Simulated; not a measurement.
Al₃Cu₂: several calculations on one system

### Vibrations

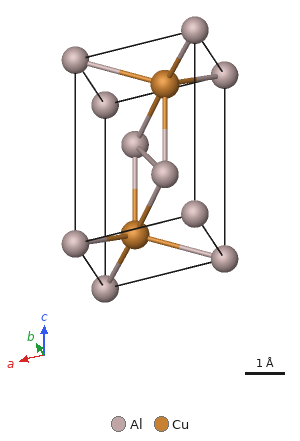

Normal modes of a crystal of Al3Cu2, at the zone centre. The picture is a ball-and-stick view of the cell of the calculation, seen from a free direction.

The calculation used DFT LDA, scalar-relativistic, plane waves, PAW. Settings: plane-wave cutoff 420 eV; k-point mesh 12 × 12 × 8; occupations fermi dirac; smearing width 0.15 eV; no spin polarisation.

The frequencies depend somewhat on the k-mesh and the smearing.

Question: Which optical modes does it have, at what frequencies, and is it stable there?

Answer: The calculation's cell holds 5 atoms, so there are 12 optical modes, in 8 levels. The optical modes span 2E_g + 2A₁g + 2A₂u + 2E_u. No level is unstable.

```csv
level,symmetry,frequency (cm⁻¹),activity
1,E_g,126,Raman-active
2,A₁g,157,Raman-active
3,A₂u,189,infrared-active
4,E_u,205,infrared-active
5,E_g,277,Raman-active
6,E_u,327,infrared-active
7,A₂u,329,infrared-active
8,A₁g,362,Raman-active
```

In this calculation the crystal has no gap, so free carriers would screen its infrared response.

The modes drawn as arrows (one member of each degenerate set), 6 of the levels:

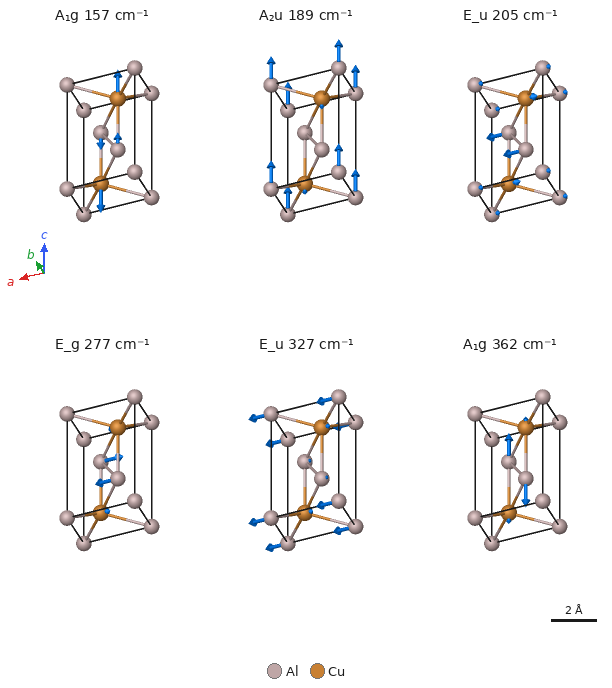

### One mode

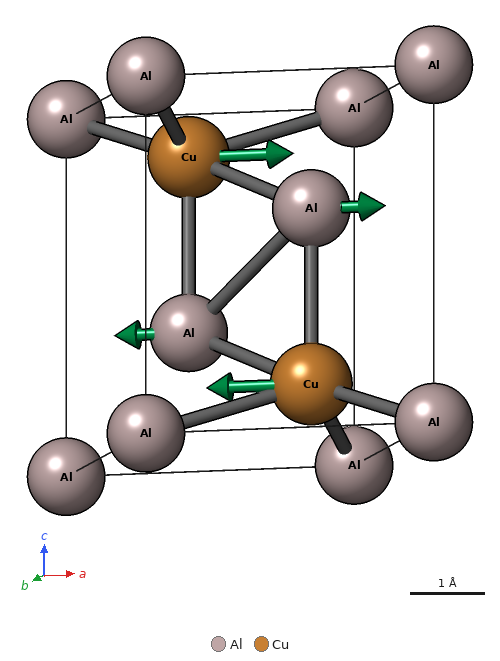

One vibrational mode of a crystal of Al3Cu2 at 0.98 times its rest volume at the zone centre. The green arrows give the relative displacements of the atoms. Style: ball-and-stick. Shown: the cell of the calculation, from a free direction.

Computed with an electronic-structure code, DFT LDA, scalar-relativistic, plane waves, PAW. (plane-wave cutoff 420 eV; k-point mesh 12 × 12 × 8; occupations fermi dirac; smearing width 0.15 eV; no spin polarisation)

The frequencies depend somewhat on the k-mesh and the smearing.

Describe the mode and give its frequency.

This is the E_g mode (doubly degenerate; one member of the set is drawn) at 4.01 THz, the lowest optical level, Raman-active by symmetry. The Al (1a) atoms stay at rest; atoms of one kind move against one another, with no net shift of any sublattice; the kinetic energy is shared as Cu 86 %, Al 14 %.

### Softest mode

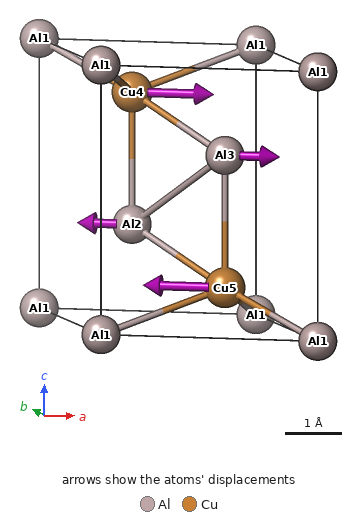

The lowest optical mode of crystalline Al₃Cu₂ relaxed at 2 GPa, space group P-3m1 (No. 164), at the zone centre. Displacements are drawn as purple arrows; their common scale and sign are arbitrary. Style: ball-and-stick. Shown: the cell of the calculation, slightly off an axis.

All numbers below come from an electronic-structure code, DFT LDA, scalar-relativistic, plane waves, PAW. (plane-wave cutoff 420 eV; k-point mesh 12 × 12 × 8; occupations fermi dirac; smearing width 0.15 eV; target pressure 2 GPa; no spin polarisation)

The frequencies depend somewhat on the k-mesh and the smearing.

Question: Is this crystal at a minimum with respect to the drawn distortion?

Answer: Yes: this softest mode has a real frequency, and so have all others here. That speaks for this wave vector alone: the rest of the zone isn't judged here. This is the E_g mode (doubly degenerate; one member of the set is drawn) at 132 cm⁻¹, the lowest optical level, Raman-active by symmetry. The Al (1a) atoms stay at rest; atoms of one kind move against one another, with no net shift of any sublattice; the kinetic energy is shared as Cu 86 %, Al 14 %.

### Softest mode

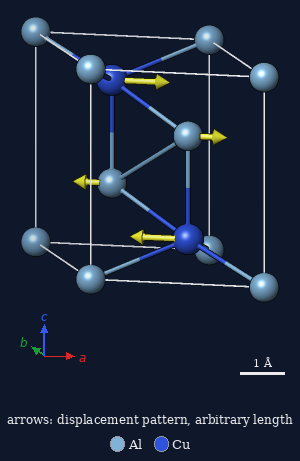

The lowest optical mode of crystalline Al3Cu2, space group P-3m1 (No. 164), at the zone centre. Displacements are drawn as yellow arrows; their common scale and sign are arbitrary. A ball-and-stick model of the cell of the calculation, seen slightly off an axis.

These are results of DFT PBEsol, scalar-relativistic, plane waves, PAW, not measurements. Set-up: plane-wave cutoff 420 eV; k-point mesh 12 × 12 × 8; occupations fermi dirac; smearing width 0.15 eV; no spin polarisation.

The frequencies depend somewhat on the k-mesh and the smearing.

Is this crystal at a minimum with respect to the drawn distortion?

Answer. Yes: this softest mode has a real frequency, and so have all others here. That speaks for this wave vector alone: the rest of the zone isn't judged here. This is the E_g mode (doubly degenerate; one member of the set is drawn) at 125 cm⁻¹, the lowest optical level, Raman-active by symmetry. The Al (1a) atoms stay at rest; atoms of one kind move against one another, with no net shift of any sublattice; the kinetic energy is shared as Cu 86 %, Al 14 %.

Wall time of the runs: LDA phonon run (3 runs), 72 s to 5 min each; PBEsol phonon run, 5.1 min. They ran on 2 threads of AMD EPYC 9R45 (Zen 5) or Arm Neoverse V1. Launch command of the longest: `dft run input.yaml --threads 2 --pin off --max-ram 7168MiB --backend cpu --events-out ev --progress --plain --runs-dir out`. This isn't a like-for-like benchmark. The hosts were shared, so the times are rough. The program was a development build.
